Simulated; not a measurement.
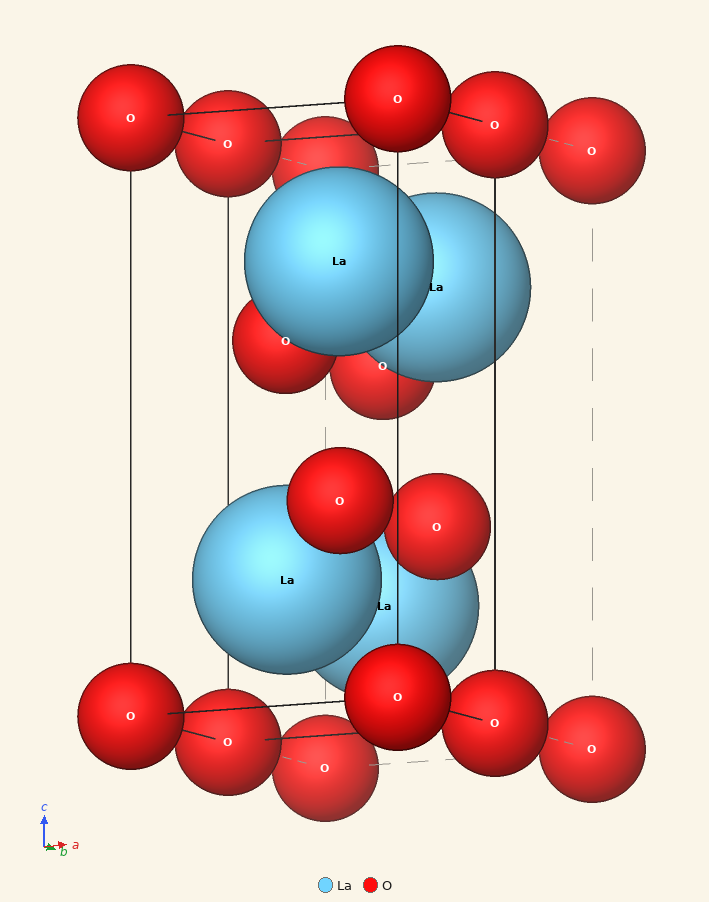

A spheres-only rendering, viewed from a general direction. The structure is repeated 1×2×1 times; solid lines mark one simulation cell.

The program read this input:
```yaml
crystal:
  lattice:
    - [3.935101541, -0.0849981933, 0.0]
    - [-2.0411613652, 3.4503969976, 0.0]
    - [0.0, 0.0, 6.1262271606]
  atoms:
    - { symbol: La, position: [0.6580433991, 0.3333382381, 0.7537099431] }
    - { symbol: La, position: [0.3419566009, 0.6666617619, 0.2462900569] }
    - { symbol: O, position: [0.6628661554, 0.3330022044, 0.3538556718] }
    - { symbol: O, position: [0.3371338446, 0.6669977956, 0.6461443282] }
    - { symbol: O, position: [0.0, 0.0, 0.0] }
kpoints:
  mp_grid: { grid: [12, 12, 4] }
  band_path:
    path:
      - [0.0, 0.0, 0.0]
      - [0.5, 0.0, 0.0]
      - [0.3333333333, 0.3333333333, 0.0]
      - [0.0, 0.0, 0.5]
      - [0.5, 0.0, 0.5]
      - [0.3333333333, 0.3333333333, 0.5]
      - [0.255208, 0.239583, -0.489583]
      - [0.5, 0.5, 0.0]
    npoints: 1
hamiltonian:
  xc: r2scan
scf:
  occupations: { method: fixed }
  n_extra_bands: 5
output:
  forces: true
  stress: true
  eigenvalues: true
  write_density: true
  write_potential: true
  elf: true
  volumetric_format: npy
```
Run as:
```sh
dft run input.yaml --threads 4 --pin off --max-ram 4608MiB --backend cpu --events-out ev --progress --plain --runs-dir out
```

All computed values are from DFT, r2SCAN, plane waves, PAW. Settings: wavefunction cutoff 500 eV, k-grid 12×12×4, no spin polarisation.

Does it come out as a metal, or with a gap?

Answer. An insulator at this level, with a gap of 4.17 eV, indirect; the smallest direct gap is 4.35 eV.

Under what pressure is the structure?

Answer. The computed pressure is 0.1 GPa, close to zero. The stress isn't hydrostatic: its largest component is 1.8 GPa in size.

The initial geometry was a structure listed in the Materials Project. The cell was then strained or its atoms displaced on purpose. It was the input of a calculation with the program.

Cost: the r2SCAN single point behind this (5 atoms in its input) needed 64 s of wall time on 4 threads of AMD EPYC (Zen 3), with a peak memory of 1 GiB. The host was shared with other jobs. The program was a development build.
